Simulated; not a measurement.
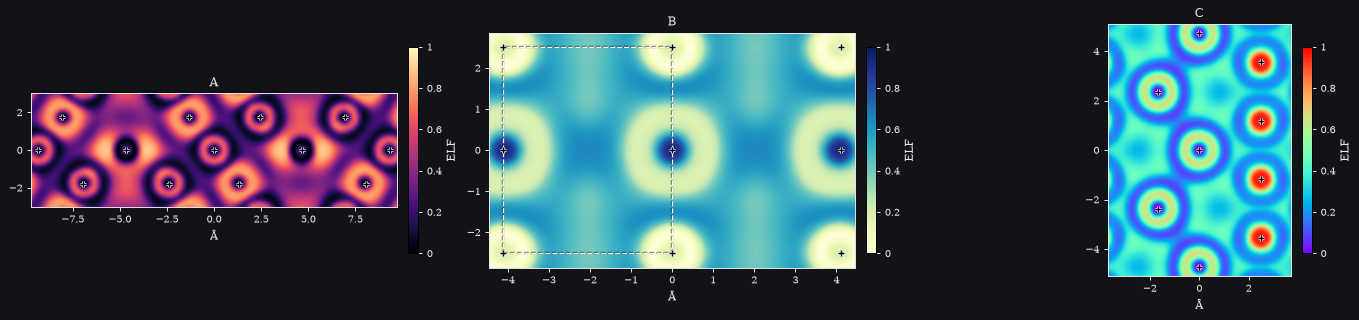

The electron localisation function of 3 systems, each on a plane through atoms (crosses mark nuclei in the plane).

Method: DFT r2SCAN, scalar-relativistic, plane waves, PAW.

System 1: TiCo$_{2}$, the (110) plane of the conventional cell. Space group Fd-3m; spin-polarised.

```
Ti Co
1.0
     6.70400    0.00000    0.00000
     0.00000    6.70400    0.00000
     0.00000    0.00000    6.70400
Ti Co
8 16
Cartesian
  0.0000 0.0000 0.0000
  3.3520 3.3520 0.0000
  3.3520 0.0000 3.3520
  0.0000 3.3520 3.3520
  1.6760 1.6760 1.6760
  5.0280 5.0280 1.6760
  5.0280 1.6760 5.0280
  1.6760 5.0280 5.0280
  4.1900 0.8380 0.8380
  0.8380 4.1900 0.8380
  0.8380 0.8380 4.1900
  4.1900 4.1900 4.1900
  4.1900 2.5140 2.5140
  0.8380 5.8660 2.5140
  0.8380 2.5140 5.8660
  4.1900 5.8660 5.8660
  5.8660 2.5140 0.8380
  2.5140 5.8660 0.8380
  2.5140 2.5140 4.1900
  5.8660 5.8660 4.1900
  5.8660 0.8380 2.5140
  2.5140 4.1900 2.5140
  2.5140 0.8380 5.8660
  5.8660 4.1900 5.8660
```

System 2: Ti$_{3}$AlC$_{2}$, the (110) plane of the conventional cell. Space group P6₃/mmc; not relaxed (largest force 0.6 eV/Å); computed pressure about −3 GPa in this cell; computed without spin polarisation.

```yaml
crystal:
  lattice:
    - [3.07200, 0.00000, 0.00000]
    - [-1.53600, 2.66043, 0.00000]
    - [0.00000, 0.00000, 18.73000]
  atoms:
    - { symbol: Ti, position: [0.00000, 0.00000, 0.00000] }
    - { symbol: Ti, position: [0.00000, 0.00000, 0.50000] }
    - { symbol: Ti, position: [0.33333, 0.66667, 0.12900] }
    - { symbol: Ti, position: [0.66667, 0.33333, 0.62900] }
    - { symbol: Ti, position: [0.33333, 0.66667, 0.37100] }
    - { symbol: Ti, position: [0.66667, 0.33333, 0.87100] }
    - { symbol: Al, position: [0.00000, 0.00000, 0.25000] }
    - { symbol: Al, position: [0.00000, 0.00000, 0.75000] }
    - { symbol: C, position: [0.33333, 0.66667, 0.57010] }
    - { symbol: C, position: [0.66667, 0.33333, 0.07010] }
    - { symbol: C, position: [0.33333, 0.66667, 0.92990] }
    - { symbol: C, position: [0.66667, 0.33333, 0.42990] }
```

System 3: Al$_{2}$Cu, the (101) plane of the conventional cell. Space group P4/mmm; a cell that goes back to a database of computed crystals (as listed there, or changed since), not necessarily the ambient phase; computed pressure about −2 GPa in this cell; computed without spin polarisation.

**Which map belongs to which system?**

Panel A is system 2, Ti$_{3}$AlC$_{2}$: the plane holds Ti, Al and C. Ti–Al (2.88 Å): the ELF is about 0.50 at the midpoint. Panel B is system 3, Al$_{2}$Cu: the plane holds Al and Cu. Al–Cu (2.51 Å): the ELF peaks at about 0.65 between the atoms. Panel C is system 1, TiCo$_{2}$: the plane holds Ti and Co. Co–Co (2.37 Å): the ELF is about 0.25 at the midpoint; no shared electron pair shows on this line.

Timing: 3 timed runs behind this (r2SCAN single point; inputs of 3 to 12 atoms) needed 46 s to 2.2 min of wall time each, on 1 to 2 threads of Intel Xeon at 2.5 GHz (Skylake/Cascade Lake) or Intel Xeon at 2.7 GHz. Launch command of the longest: `dft run input.yaml --threads 1 --pin off --max-ram 2560MiB --backend cpu --events-out ev --progress --plain --runs-dir out`. The hosts were shared, and the program was a development build.
